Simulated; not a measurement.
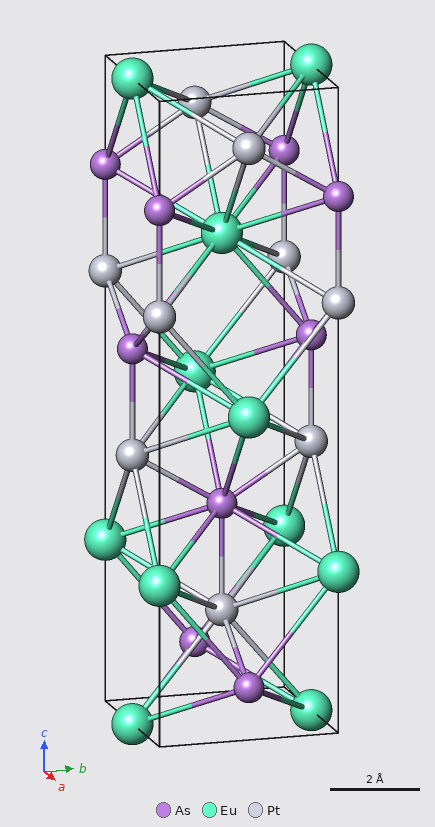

Crystal structure, ball-and-stick style, seen slightly off an axis. Atoms at the boundary of the conventional unit cell (the box) are drawn once for each face, edge or corner they touch.

EuAsPt, space group I4_1md (No. 109), a = 4.229 Å, b = 4.229 Å, c = 15.114 Å, α = 90.00°, β = 90.00°, γ = 90.00°. The cell started as a structure listed in the Materials Project. Earlier steps of the study, as a rule a relaxation of our own, may have changed the cell and positions, so they can lie some per cent off the listed ones. It went into a calculation with the program.

This one geometry was computed with an electronic-structure code (DFT, plane waves, PAW) at five levels of theory: PBE, LDA, PBE with spin-orbit coupling, PBEsol and r2SCAN.

Question: Which level gives the highest pressure at this volume, and what does that say about its equilibrium volume?

Answer: Highest: PBE (0.0 GPa) and PBE with spin-orbit coupling (-0.5 GPa), which points to the largest equilibrium volume. Lowest, with the smallest volume: LDA (-7.1 GPa). Levels within 0.5 GPa of each other can't be told apart.

Question: How does the band gap change with the level of theory?

Answer: All levels give a metal.

Question: Collect the results in a table.

Answer:
| level | cutoff (eV) | k-mesh of the run's cell | gap (eV) | pressure (GPa) | absolute moment (μB/atom) |
| --- | --- | --- | --- | --- | --- |
| PBE | 420 | 10×10×10 | metal | 0.0 | 2.31 |
| LDA | 420 | 10×10×10 | metal | -7.1 | 2.30 |
| PBE with spin-orbit coupling | 420 | 10×10×10 | metal | -0.5 | 2.29 |
| PBEsol | 420 | 10×10×10 | metal | -4.4 | 2.31 |
| r2SCAN | 500 | 10×10×10 | metal | -1.5 | 2.33 |

Gaps are taken on the k-mesh or band path of each run.

Cost: 5 timed runs behind this (inputs of 6 atoms) needed 16 s to 3.4 min of wall time each (median 70 s), on 4 threads of AMD EPYC 9R45 (Zen 5). Of these: PBEsol single point, 16 s; LDA single point, 18 s; r2SCAN single point, 70 s; PBE single point with spin-orbit coupling, 3.4 min. Launch command: `dft run input.yaml --threads 4 --pin off --max-ram 7168MiB --backend cpu --events-out ev --progress --plain --runs-dir out`. Each time covers all that its run computed. The hosts were shared with other jobs. The program was a development build.
